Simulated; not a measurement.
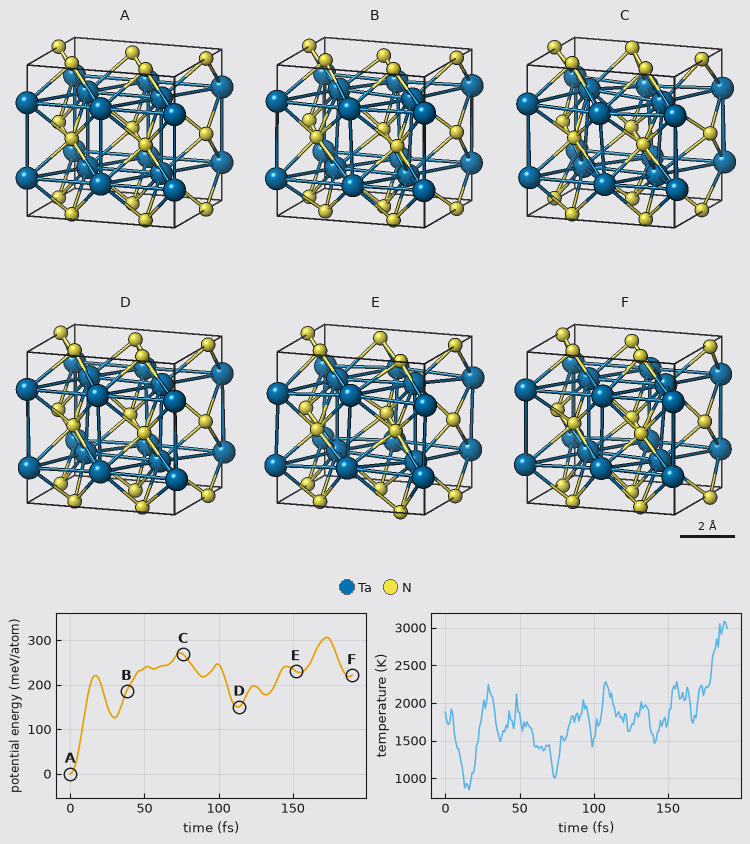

A Born-Oppenheimer molecular dynamics run of a 16-atom cell of TaN (set up in P-6m2), 190 fs long. The cell was cut from the crystal with space group P-6m2. Frames (A at 0 fs, B at 38 fs, C at 76 fs, D at 114 fs, E at 152 fs, F at 190 fs) and the history of the run. Style: ball-and-stick. Shown: the simulation cell, slightly off an axis. Bonds to atoms that aren't drawn are left out.

The calculation used an electronic-structure code, DFT PBE, scalar-relativistic, plane waves, PAW. Run with plane-wave cutoff 420 eV; k-point mesh 2 × 2 × 2; Fermi-Dirac smearing 0.17 eV; Langevin thermostat (NVT); set temperature 2000 K; time step 1 fs; friction 0.02 per fs.

Describe the run.

The mean temperature in the second half is 2017 K (standard deviation 380 K). The temperature is still climbing (1579 K in the second quarter, 2221 K in the last), so the run isn't equilibrated. The potential energy still changes at the end, so equilibrium isn't shown. The potential energy in the second half lies on average 224 meV per atom above the first frame. Root-mean-square distances from the starting positions over the second half, with the common drift of all atoms taken out: N 0.16 Å, Ta 0.13 Å. The run lasts only 190 fs, too short to tell vibration from diffusion.

PAW datasets: the set soft_1.

The PBE dynamics run behind this (16 atoms in its input) took 15 min of wall time on one thread of Arm Neoverse V2, with a peak memory of 0.51 GiB. Launch command: `dft run input.yaml --threads 1 --pin off --max-ram 3072MiB --backend cpu --events-out ev --progress --plain --runs-dir out`. The host was shared with other jobs. The program was a development build.
